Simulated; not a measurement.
## Electronic structure of SiO2 in real space

```xyz
24
Lattice="-9.9189 0.0000 0.0000 0.0000 8.3330 0.0000 0.0000 0.0000 -4.9940" Properties=species:S:1:pos:R:3 pbc="T T T"
Si   -8.9753    2.9363   -2.4956
Si   -4.0159    7.1028   -4.9926
Si   -5.9030    1.2302   -4.9926
Si   -0.9436    5.3967   -2.4956
Si   -5.9030    2.9363   -2.4956
Si   -0.9436    7.1028   -4.9926
Si   -8.9753    1.2302   -4.9926
Si   -4.0159    5.3967   -2.4956
O    -9.2705    1.6851   -1.5170
O    -4.3111    5.8516   -4.0139
O     0.0000    0.0000   -4.5997
O    -4.9594    4.1665   -2.1028
O    -9.2705    2.4814   -4.0139
O    -4.3111    6.6479   -1.5170
O    -5.6078    2.4814   -4.0139
O    -0.6484    6.6479   -1.5170
O    -7.4392    0.7617   -4.8269
O    -2.4797    4.9282   -2.3299
O    -7.4392    3.4048   -2.3299
O    -2.4797    7.5713   -4.8269
O    -4.9594    0.0000   -4.5997
O     0.0000    4.1665   -2.1028
O    -5.6078    1.6851   -1.5170
O    -0.6484    5.8516   -4.0139
```

Space group Ima2; a cell that goes back to a database of computed crystals (as listed there, or changed since), not necessarily the ambient phase.

Level of theory: DFT r2SCAN, scalar-relativistic, plane waves, PAW.

The density is the valence pseudo-density of a PAW calculation; it isn't the true density close to the nuclei.

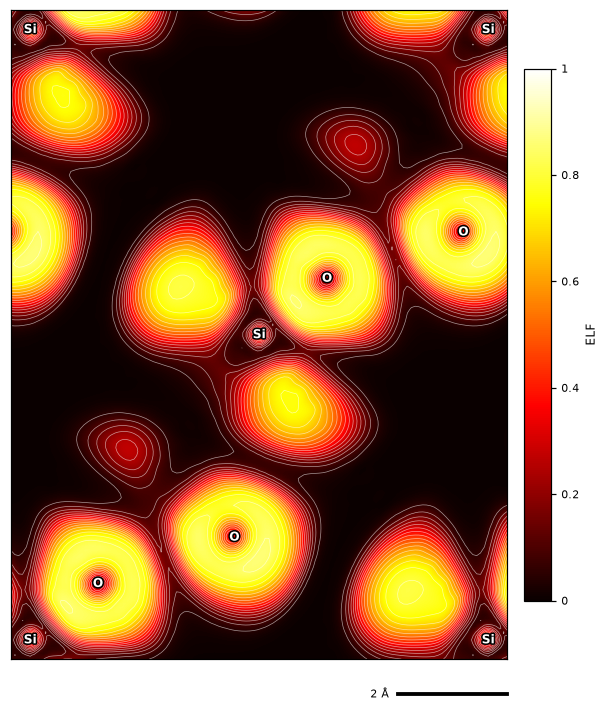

Figure 1. ELF on the (101) plane of the conventional cell.

What does the map show?

Atoms in the plane: Si and O.
Atoms just off the plane (Si, 0.8 Å away and O, 0.7 Å away) can leave unmarked features too.
Si–O (1.60 Å): the ELF peaks at about 0.85 between the atoms: a polar covalent bond.
The ELF also peaks beside O, away from the bonds: lone-pair regions.

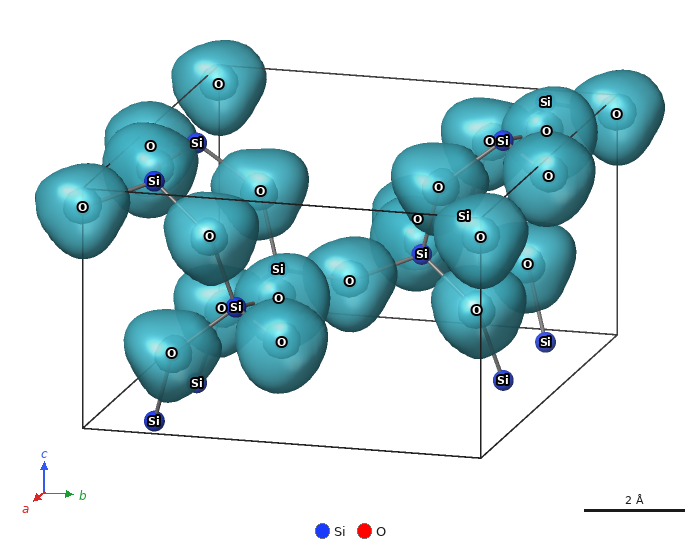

Figure 2. Isosurface of the electron localisation function at 0.7 (cyan), seen slightly off an axis. Core shells and regions of very low density are left out. Sticks mark near contacts.

What do the ELF domains correspond to?

The ELF exceeds this value in 16 regions on O in which the atom's valence shell and bonds are merged, counted in one cell of 24 atoms. Any copies at cell faces, edges or corners count once.

Does the calculation give a band gap?

It is gapped, with a Kohn–Sham gap of 6.5 eV at the computed k-points, an upper bound to the gap of this method.

The run behind this (12 atoms in its input) took 6.7 min on 2 threads of Intel Xeon Platinum 8259CL (Skylake/Cascade Lake), with a peak memory of 1.3 GiB. Launch command: `dft run input.yaml --threads 2 --pin off --max-ram 5120MiB --backend cpu --events-out ev --progress --plain --runs-dir out`. The host was shared, and the program was a development build.
